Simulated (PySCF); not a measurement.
**A series of single points on Rh**

System: Rh (Fm-3m, 1 atom in the cell).
Method: Kohn-Sham DFT of a periodic cell in Gaussian orbitals, LDA, DZVP-MOLOPT-SR/GTH-PBE, no spin polarisation (PySCF 2.14.0).

The 7 runs differ only in the geometry, by an even scaling of the cell at fixed fractional positions. The structure derives from an entry of the Crystallography Open Database.

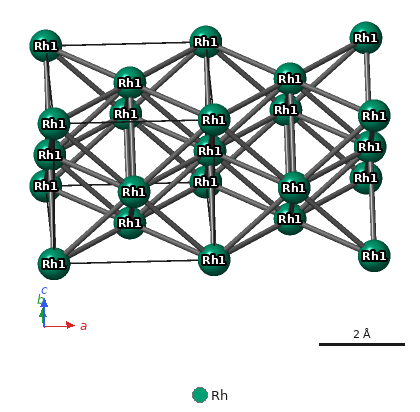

Figure 1. The structure of run 4 (ball-and-stick view of the cell 4 times as large as that of the calculation, set on its symmetry axes, repeated 2 × 1 × 1, seen at an oblique angle; atoms are numbered from 1 in the order of the input). An atom can appear more than once, as a periodic image.

**Input of run 4**
```python
import json
import numpy as np
from pyscf.pbc import gto, scf, dft, df
from pyscf.pbc.tools import pyscf_ase
from ase.spacegroup import crystal

atoms = crystal(['Rh'], [[0.0, 0.0, 0.0]],
                spacegroup=225, setting=1, cellpar=[3.7957, 3.7957, 3.7957, 90.0, 90.0, 90.0], primitive_cell=True)  # Fm-3m: Rh 4a
cell = pyscf_ase.cell_from_ase(atoms)
cell.basis = 'DZVP-MOLOPT-SR-GTH-q17'
cell.pseudo = 'GTH-PBE-q17'
cell.ke_cutoff = 94  # hartree
cell.exp_to_discard = 0.02
cell.precision = 1e-08
cell.space_group_symmetry = True
cell.symmorphic = False
cell.max_memory = 5880  # MB
cell.verbose = 4
cell.build()

res = {}
kpts = cell.make_kpts([4, 4, 4], space_group_symmetry=True, time_reversal_symmetry=True)
cell.space_group_symmetry = False  # the mesh holds the operations; no search on the supercells of the integral code
mf = dft.KRKS(cell, kpts, xc='LDA_X,LDA_C_PW')
mf = mf.multigrid_numint()
mf = mf.smearing(sigma=0.00183747, method='fermi')  # hartree
mf.conv_tol = 1e-07
mf.max_cycle = 60

atoms.calc = pyscf_ase.PySCF(method=mf)
print('ASE energy = %.8f eV' % atoms.get_potential_energy())
mf = atoms.calc.method_scan
res.update(converged=bool(mf.converged), e_tot=mf.e_tot, nelec=cell.nelectron, nao=cell.nao, mesh=list(map(int, cell.mesh)), a=cell.lattice_vectors().tolist(), coords=cell.atom_coords().tolist(),
           mo_energy=[np.real(x).tolist() for x in mf.mo_energy], mo_occ=[np.real(x).tolist() for x in mf.mo_occ])
res.update(e_free=mf.e_free, e_zero=mf.e_zero)
res.update(kpts=kpts.kpts_scaled_ibz.tolist(), weights=kpts.weights_ibz.tolist())
res['parts'] = {k: float(np.real(v)) for k, v in mf.scf_summary.items() if np.isscalar(v)}
json.dump(res, open('results.json', 'w'))
if not mf.converged:
    raise SystemExit('SCF not converged')

print('levels (eV)')
for i, kp in enumerate(res['kpts'][:40]):
    print('k %7.4f %7.4f %7.4f  ' % tuple(kp), ' '.join('%.3f' % (x * 27.211386) for x in res['mo_energy'][i][:14]))

mf = mf.to_khf()  # unfold to the whole mesh
kpts = mf.kpts
# Mulliken populations
dm, s = np.asarray(mf.make_rdm1()), np.asarray(mf.get_ovlp())
sites = cell.aoslice_by_atom()[:, 2:]
tot = np.einsum('kij,kji->i', dm, s).real / len(kpts)
res['mulliken'] = [cell.atom_charge(i) - tot[a0:a1].sum() for i, (a0, a1) in enumerate(sites)]
print('Mulliken charges', np.round(res['mulliken'], 5))
res['done'] = True
json.dump(res, open('results.json', 'w'))
```

Command:
```bash
OMP_NUM_THREADS=4 python -u run.py > log
```

Lattice vectors (Å) and fractional positions of run 4:
```
   0.000000    1.897850    1.897850
   1.897850    0.000000    1.897850
   1.897850    1.897850    0.000000
Rh  0.000000  0.000000  0.000000
```

Run 5 has the same physical settings and fractional positions; its lattice vectors (Å) are:
```
   0.000000    1.910419    1.910419
   1.910419    0.000000    1.910419
   1.910419    1.910419    0.000000
```

**Results, with one run withheld**

```csv
run,volume per atom (Å³),"free energy per atom, from the lowest run given (meV)"
1,12.851,3.76
2,13.125,0.00
3,13.398,7.71
4,13.671,25.55
5,13.945,?
6,14.218,86.84
7,14.492,128.28
```

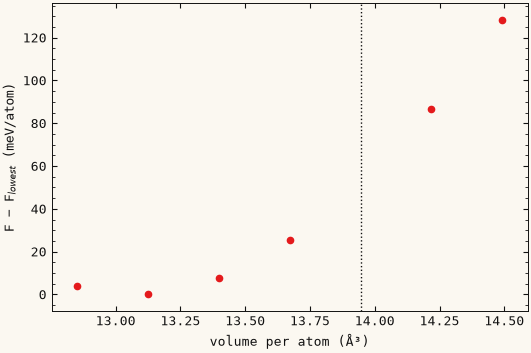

Figure 2. Free energy per atom of the runs given; the dotted line marks run 5.

Estimate the energy of run 5 from the others.

A cubic polynomial in V^(−2/3) (the Birch–Murnaghan form), fitted to the 6 runs given, misses them by at most 0.02 meV per atom. With x = V^(−2/3) − 0.17546 Å⁻², it reads F = 20.465 − 8654.7 x + 8.8979e+05 x² + 3.1153e+06 x³ (meV per atom). At run 5 it gives 52.35 meV per atom, and the run itself gives 52.28. The fit has its minimum at 13.072 Å³ per atom, where V d²F/dV² gives 330 GPa: the bulk modulus at this level, since symmetry fixes the shape and the positions.

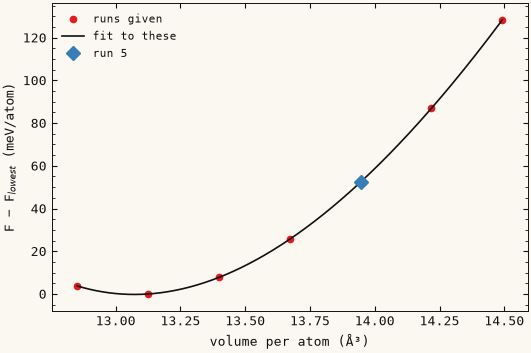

Figure 3. The fit and the withheld run.

**Output, shortened to warnings, some set-up lines, iterations and results (run 5)**
```
k-points in IBZ                         weights
k-points in IBZ                         weights
k-points in IBZ                         weights
[...]
cycle= 1 E= -109.918700820461  delta_E= -0.0168  |g|=  6.2  |ddm|= 50.8
cycle= 2 E= -109.599329332219  delta_E= 0.319  |g|= 7.79  |ddm|= 60.9
cycle= 3 E= -110.235168843639  delta_E= -0.636  |g|= 0.177  |ddm|= 33.2
cycle= 4 E= -110.235357761141  delta_E= -0.000189  |g|= 0.042  |ddm|= 0.704
cycle= 5 E= -110.235373994073  delta_E= -1.62e-05  |g|= 0.00265  |ddm|= 0.205
cycle= 6 E= -110.235374067138  delta_E= -7.31e-08  |g|= 6.77e-06  |ddm|= 0.0132
    sigma = 0.00183747  Optimized mu = 0.830371446482  entropy = 0.00153438166045
nelec by numeric integration = 16.99999999999996
    Total E(T) = -110.235374067028  Free energy = -110.235376886408  E0 = -110.235375476718
Extra cycle  E= -110.235374067028  delta_E= 1.1e-10  |g|= 5.18e-06  |ddm|= 7.61e-05
converged SCF energy = -110.235374067028
ASE energy = -2999.65731680 eV
levels (eV)
k  0.0000  0.0000  0.0000   -60.400 -25.132 -25.132 -25.132 14.281 19.357 19.357 19.357 21.480 21.480 45.076 51.264 51.264 51.264
k  0.0000  0.0000  0.2500   -60.351 -25.487 -25.181 -25.181 16.109 19.174 19.727 19.727 21.640 21.640 39.488 48.168 51.871 51.871
k  0.0000  0.0000  0.5000   -60.307 -25.832 -25.230 -25.230 16.263 19.292 19.292 23.029 23.042 23.042 30.911 45.895 47.790 47.790
k  0.0000  0.0000  0.7500   -60.351 -25.487 -25.181 -25.181 16.109 19.174 19.727 19.727 21.640 21.640 39.488 48.168 51.871 51.871
k -0.0000  0.2500 -0.0000   -60.351 -25.487 -25.181 -25.181 16.109 19.174 19.727 19.727 21.640 21.640 39.488 48.168 51.871 51.871
k -0.0000  0.2500  0.2500   -60.335 -25.472 -25.262 -25.262 16.677 17.754 20.467 20.982 20.982 22.209 44.203 44.203 47.581 48.243
k  0.0000  0.2500  0.5000   -60.290 -25.713 -25.413 -25.310 17.070 18.019 19.834 20.926 23.161 26.658 32.666 39.464 42.372 48.162
k -0.0000  0.2500  0.7500   -60.305 -25.635 -25.429 -25.230 17.952 18.524 18.944 20.570 21.358 25.430 37.012 37.066 49.081 50.180
k -0.0000  0.5000 -0.0000   -60.307 -25.832 -25.230 -25.230 16.263 19.292 19.292 23.029 23.042 23.042 30.911 45.895 47.790 47.790
k  0.0000  0.5000  0.2500   -60.290 -25.713 -25.413 -25.310 17.070 18.019 19.834 20.926 23.161 26.658 32.666 39.464 42.372 48.162
k -0.0000  0.5000  0.5000   -60.274 -25.792 -25.390 -25.390 16.109 16.487 23.023 23.454 23.454 25.675 34.625 37.724 37.724 46.488
k  0.0000  0.5000  0.7500   -60.290 -25.713 -25.413 -25.310 17.070 18.019 19.834 20.926 23.161 26.658 32.666 39.464 42.372 48.162
k -0.0000  0.7500  0.0000   -60.351 -25.487 -25.181 -25.181 16.109 19.174 19.727 19.727 21.640 21.640 39.488 48.168 51.871 51.871
k -0.0000  0.7500  0.2500   -60.305 -25.635 -25.429 -25.230 17.952 18.524 18.944 20.570 21.358 25.430 37.012 37.066 49.081 50.180
k  0.0000  0.7500  0.5000   -60.290 -25.713 -25.413 -25.310 17.070 18.019 19.834 20.926 23.161 26.658 32.666 39.464 42.372 48.162
k -0.0000  0.7500  0.7500   -60.335 -25.472 -25.262 -25.262 16.677 17.754 20.467 20.982 20.982 22.209 44.203 44.203 47.581 48.243
k  0.2500  0.0000  0.0000   -60.351 -25.487 -25.181 -25.181 16.109 19.174 19.727 19.727 21.640 21.640 39.488 48.168 51.871 51.871
[...]
```

Notes: Points of doubt noted for this run: coarse mesh. The k-point mesh is coarse for a cell of this size, so the results may not be converged.

Cost: 7 timed runs behind this took 29 to 38 s of wall time each (median 35 s), on 4 threads of Intel Xeon Platinum 8259CL (Skylake/Cascade Lake). The hosts were shared with other jobs.
